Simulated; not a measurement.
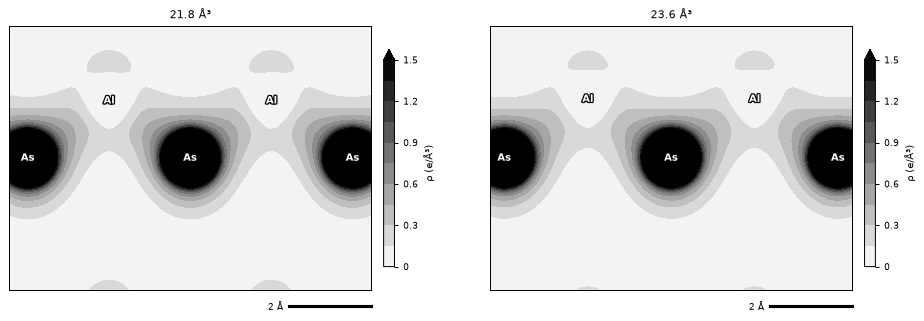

AlAs. The valence pseudo-density of cells scaled evenly to different volumes (given per atom above each panel), on the (011̄) plane of each (indices in the axes of the cell below), at one length scale and on one colour scale.

Level of theory: Kohn-Sham DFT of a periodic cell, RPBE, built-in PAW.

Core electrons are frozen (PAW), and the valence fields are smoothed inside the atomic spheres.

The largest cell:

```
CELL_PARAMETERS angstrom
0.00000 2.86765 2.86765
2.86765 0.00000 2.86765
2.86765 2.86765 0.00000
ATOMIC_POSITIONS crystal
As 0.75000 0.75000 0.75000
Al 0.00000 0.00000 0.00000
```

| volume (Å³/atom) | Al–As contact in the plane (Å) | ρ at its midpoint (e/Å³) | pressure (GPa) | gap on the mesh (eV) | 
| --- | --- | --- | --- | --- |
| 21.77 | 2.418 | 0.507 | 7.8 | 1.44 | 
| 22.67 | 2.451 | ? | ? | ? | 
| 23.58 | 2.483 | 0.464 | 1.3 | 1.59 | 

What values belong in the row with question marks?

Over the known rows ln ρ falls by 1.36 per Å of Al–As distance (the line through the two), which gives 0.485 e/Å³ at 2.451 Å; the calculation gives 0.484 e/Å³. For the pressure, a straight line in volume between the neighbouring rows gives 4.6 GPa; the calculation gives 4.2, lower because pressure rises ever faster on compression. For the gap on the mesh, a straight line in volume between the neighbouring rows gives 1.51 eV; the calculation gives 1.52.

Cost: 3 timed runs behind this (RPBE single point; inputs of 2 atoms) took 4.6 to 7 s of wall time each, on 2 threads of Intel Xeon at 2.5 GHz (Skylake/Cascade Lake). Launch command: `dft run input.yaml --threads 2 --pin off --max-ram 5120MiB --backend cpu --events-out ev --progress --plain --runs-dir out`. The hosts were shared, and the program was a development build.
